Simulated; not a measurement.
Zr$_{7}$NiO$_{16}$ (cell charge −1, with a compensating background) (cell with a defect)

Input

```
crystal:
  lattice:
    - [-4.2511892966, 0.0, -5.2149190201]
    - [5.128220385, 5.2112696573, -0.0073855488]
    - [5.128220385, -5.2112696573, -0.0073855488]
  atoms:
    - { symbol: Ni, position: [0.1551663011, 0.4464439455, 0.4584017484], spin: 3.0 }
    - { symbol: Zr, position: [0.2156021305, 0.945839683, 0.993864636] }
    - { symbol: Zr, position: [0.6973234968, 0.4913480263, 0.933216828] }
    - { symbol: Zr, position: [0.7194239339, 0.9908897627, 0.451422173] }
    - { symbol: Zr, position: [0.2973697992, 0.0177002919, 0.5570685639] }
    - { symbol: Zr, position: [0.2887688073, 0.5093556873, 0.0525033305] }
    - { symbol: Zr, position: [0.7968947721, 0.0626814428, 0.0187365253] }
    - { symbol: Zr, position: [0.7829005934, 0.5517455526, 0.5119572832] }
    - { symbol: O, position: [0.1467960621, 0.6909439348, 0.5161508033] }
    - { symbol: O, position: [0.1504016447, 0.192438658, 0.019922131] }
    - { symbol: O, position: [0.655892206, 0.017045694, 0.6972627243] }
    - { symbol: O, position: [0.6460312189, 0.5209772318, 0.1932466681] }
    - { symbol: O, position: [0.9682256672, 0.3948277643, 0.1189952462] }
    - { symbol: O, position: [0.9776090238, 0.8910318638, 0.6287000109] }
    - { symbol: O, position: [0.5617189779, 0.3443958316, 0.6240058728] }
    - { symbol: O, position: [0.5352780261, 0.8649730625, 0.1195750231] }
    - { symbol: O, position: [0.4751892328, 0.1273675258, 0.8947748425] }
    - { symbol: O, position: [0.4620467673, 0.6142317429, 0.398798647] }
    - { symbol: O, position: [0.0439565886, 0.1346385723, 0.3731881597] }
    - { symbol: O, position: [0.0333260287, 0.6214468806, 0.8647756111] }
    - { symbol: O, position: [0.3421756666, 0.4705448535, 0.7978786958] }
    - { symbol: O, position: [0.3588041981, 0.981816076, 0.3092122206] }
    - { symbol: O, position: [0.8572331635, 0.8114045349, 0.9878464153] }
    - { symbol: O, position: [0.8518225673, 0.3074435589, 0.4670500997] }
  host:
    lattice:
      - [5.128220385, 0.0, -0.0073855488]
      - [0.0, 5.2112696573, 0.0]
      - [-0.8770310884, 0.0, 5.2223045689]
    atoms:
      - { symbol: Zr, position: [0.7228105562, 0.956759471, 0.7906139656] }
      - { symbol: Zr, position: [0.7228105562, 0.543240529, 0.2906139656] }
      - { symbol: Zr, position: [0.2771894438, 0.456759471, 0.7093860344] }
      - { symbol: Zr, position: [0.2771894438, 0.043240529, 0.2093860344] }
      - { symbol: O, position: [0.0700315847, 0.1634255215, 0.8412436005] }
      - { symbol: O, position: [0.0700315847, 0.3365744785, 0.3412436005] }
      - { symbol: O, position: [0.5513872823, 0.2577276876, 0.0203395976] }
      - { symbol: O, position: [0.4486127177, 0.7577276876, 0.4796604024] }
      - { symbol: O, position: [0.5513872823, 0.2422723124, 0.5203395976] }
      - { symbol: O, position: [0.4486127177, 0.7422723124, 0.9796604024] }
      - { symbol: O, position: [0.9299684153, 0.6634255215, 0.6587563995] }
      - { symbol: O, position: [0.9299684153, 0.8365744785, 0.1587563995] }
total_charge: -1
basis:
  ecutwfc: 420
  xc_grid: 2
kpoints:
  mp_grid: { grid: [2, 2, 2], shift: [0.5, 0.5, 0.5] }
hamiltonian:
  xc: pbesol
scf:
  occupations: { method: gaussian, width: 0.01 }
output:
  forces: true
  stress: false
  eigenvalues: true
  populations: true
  charged_corrections:
    defect_position: [0.20938603, 0.44447803, 0.48771856]
    epsilon: [[23.2166, 0.0, 1.1987], [0.0, 21.3868, 0.0], [1.1987, 0.0, 17.0429]]
  write_density: true
  write_potential: true
  elf: true
  volumetric_format: npy
magnetization:
  spin_polarized: true
relax:
  adjacent_minimum: "off"
  f_tol: 0.025
  max_steps: 45
```

Run with:

```sh
dft run input.yaml --threads 4 --pin off --max-ram 10240MiB --backend cpu --events-out ev --progress --plain --runs-dir out
```

Spin-polarised.

Computed with an electronic-structure code, DFT PBEsol, scalar-relativistic, plane waves, PAW.

Core electrons are frozen (PAW), and the valence fields are smoothed inside the atomic spheres.

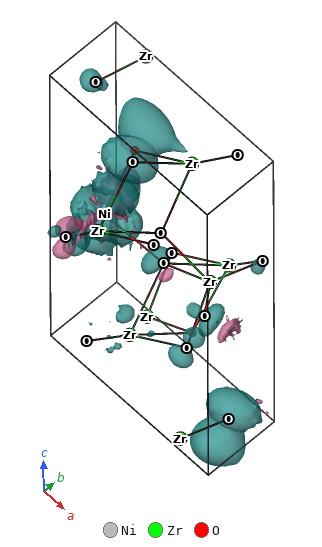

Figure 1. Isosurfaces of the spin density at +0.005 (teal) and −0.005 e/Å³ (pink), seen slightly off an axis. Sticks mark near contacts.

### Which atoms carry the moments, and with what signs?

The spin density sits on Ni: +0.7 μB in one cell of 24 atoms, with smaller moments on other sites: O (up to +0.10 μB): a single local moment. The cell of the calculation (24 atoms) carries 1.0 μB of net spin moment.

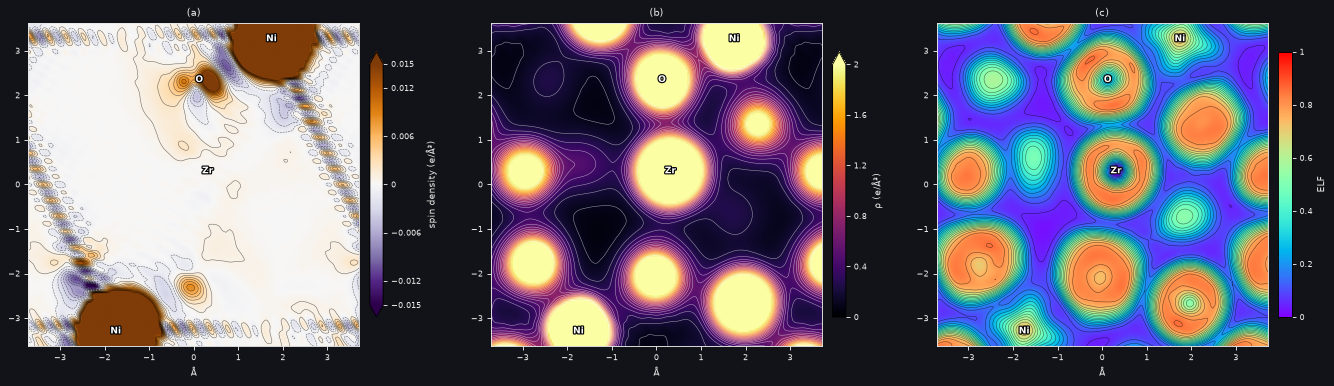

Figure 2. (a) spin density (up minus down); (b) valence pseudo-density; (c) ELF on the (001) plane of the calculation cell.

### Read the bonding off the picture.

The section cuts through Ni, Zr and O sites.
Atoms just off the plane (Zr, 0.3 Å away and O, 0.4 Å away) can leave unmarked features too.
Ni–O (1.87 Å): the density is about 0.81 e/Å³ at the midpoint; the ELF peaks at about 0.80 in the valence shell of O, 0.6 Å from its nucleus, and is about 0.30 at the midpoint; no localised pair shows between them.
Zr–O (2.06 Å): ρ is about 0.75 e/Å³ halfway; the ELF peaks at about 0.85 in the valence shell of O, 0.6 Å from its nucleus, and drops to about 0.25 between the two atoms; no localised pair shows between them.
Between the atoms the lowest density in this plane is 0.05 e/Å³.
The features right at Ni and Zr lie inside the PAW spheres, where the map follows smoothed inner orbitals and isn't to be read closely.

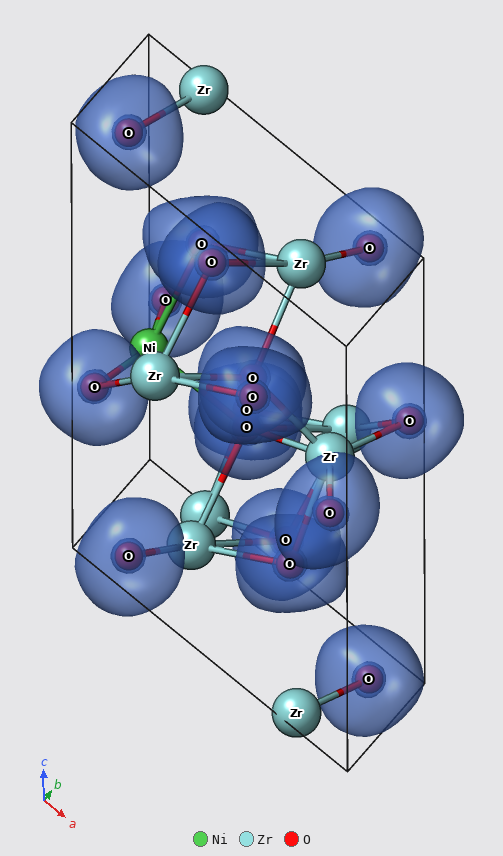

Figure 3. Isosurface of the ELF at 0.6 (blue), seen slightly off an axis. Only the valence region is drawn (cores and ρ < 0.01 e/Å³ removed). Sticks mark near contacts.

### What do the ELF domains correspond to?

At this value the surface marks out 16 regions wrapped around O (the valence shell of each), counted in one cell of 24 atoms. Any copies at cell faces, edges or corners count once. Profiles from the grid: Ni–O (1.86 Å): the ELF peaks at about 0.80 in the valence shell of O, 0.6 Å from its nucleus, and is about 0.30 at the midpoint; no shared electron pair shows on this line. Zr–O (2.03 Å): the ELF peaks at about 0.85 in the valence shell of O, 0.6 Å from its nucleus, and drops to about 0.25 between the two atoms (no localised pair shows between them).

### Does the calculation make it a metal, or give it a gap?

It is gapped, with a Kohn–Sham gap of 0.62 eV on the k-point mesh (the band edges may lie off the mesh, which would make the gap smaller).

Cost: the PBEsol relaxation behind this (24 atoms in its input) took 16 s (wall time) on 4 threads of Intel Xeon 6975P-C (Granite Rapids), with a peak memory of 1.1 GiB. The machine was shared, and the program was a development build.
